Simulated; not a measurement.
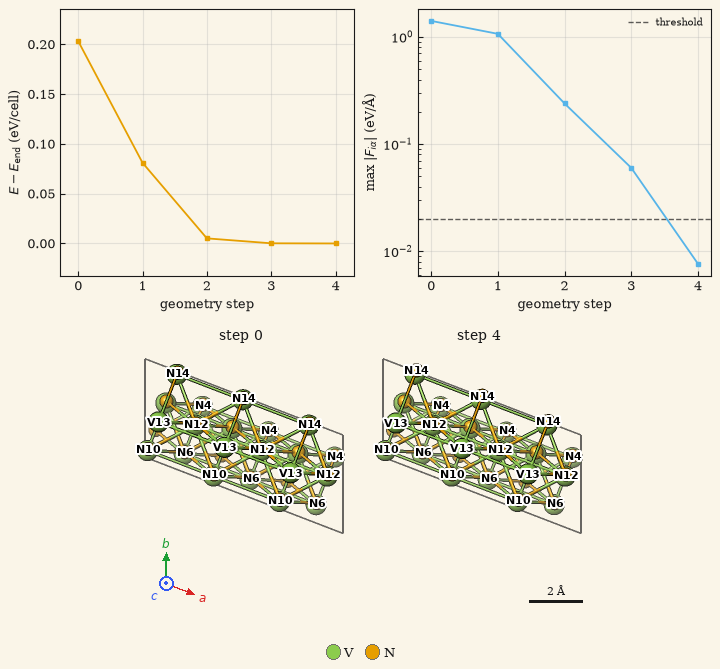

First and last geometry of a relaxation of a slab of composition VN (cut from the P-6m2 phase), with the history of the run. The picture is a ball-and-stick view of the 3 × 1 repeat of the cell, outlined in the plane, without the vacuum, seen along the c axis.

Case: (1 0 1) slab, atoms relaxed. The slab is the (1 0 1) face of VN.

These are results of DFT PBEsol, scalar-relativistic, plane waves, PAW, not measurements.

Input file:
```yaml
crystal:
  lattice:
    - [2.7103489754, 0.0, 0.0]
    - [-1.3551744877, 3.5186698401, 0.0]
    - [0.0, 0.0, 25.7833812013]
  atoms:
    - { symbol: V, position: [0.8708287574, 0.7416575147, 0.290885045] }
    - { symbol: "N", position: [0.1579116331, 0.3158232662, 0.302188556] }
    - { symbol: V, position: [0.5933260118, 0.1866520236, 0.3587061115] }
    - { symbol: "N", position: [0.8804088875, 0.7608177751, 0.3700096225] }
    - { symbol: V, position: [0.3158232662, 0.6316465324, 0.426527178] }
    - { symbol: "N", position: [0.602906142, 0.2058122839, 0.437830689] }
    - { symbol: V, position: [0.0383205206, 0.0766410413, 0.4943482445] }
    - { symbol: "N", position: [0.3254033964, 0.6508067928, 0.5056517555] }
    - { symbol: V, position: [0.7608177751, 0.5216355501, 0.562169311] }
    - { symbol: "N", position: [0.0479006508, 0.0958013016, 0.573472822] }
    - { symbol: V, position: [0.4833150295, 0.966630059, 0.6299903775] }
    - { symbol: "N", position: [0.7703979052, 0.5407958105, 0.6412938885] }
    - { symbol: V, position: [0.2058122839, 0.4116245678, 0.697811444] }
    - { symbol: "N", position: [0.4928951597, 0.9857903193, 0.709114955] }
basis:
  ecutwfc: 420
kpoints:
  mp_grid: { grid: [14, 10, 1] }
hamiltonian:
  xc: pbesol
scf:
  occupations: { method: gaussian, width: 0.1 }
output:
  forces: true
  eigenvalues: true
  write_density: true
  write_potential: true
  elf: true
  volumetric_format: npy
relax:
  adjacent_minimum: "off"
  f_tol: 0.02
  max_steps: 60
efield:
  axis: 3
  dipole_correction: true
  ramp_width: 0.04
```

Command:
```bash
dft run input.yaml --threads 1 --pin off --max-ram 2560MiB --backend cpu --events-out ev --progress --plain --runs-dir out
```

**Did the run converge, and what did it change?**

It converged. After 4 geometry steps the energy has fallen by 0.203 eV per cell of the calculation. The largest force component goes from 1.4 to 0.0077 eV/Å. The largest move relative to the structure's centre is that of N14, 0.11 Å at 64° to the normal (−c side). By element the largest moves are N 0.11 Å, V 0.09 Å. The cell stays as it was. Some distances before and after: V13–N14 2.041 → 2.178 Å, V13–N14 (another image) 2.041 → 1.938 Å, V1–N4 2.041 → 1.949 Å, V1–V3 2.621 → 2.549 Å. Among the angles between lasting bonds that change: V13–N14–V13 83.2° → 88.8°, V1–N2–V3 134.9° → 131.5°, V1–N2–V3 79.9° → 77.3°. Cost: 12 min on 1 thread of Intel(R) Xeon(R) Platinum 8488C (Sapphire Rapids) (shared host), peak memory 1.2 GiB.
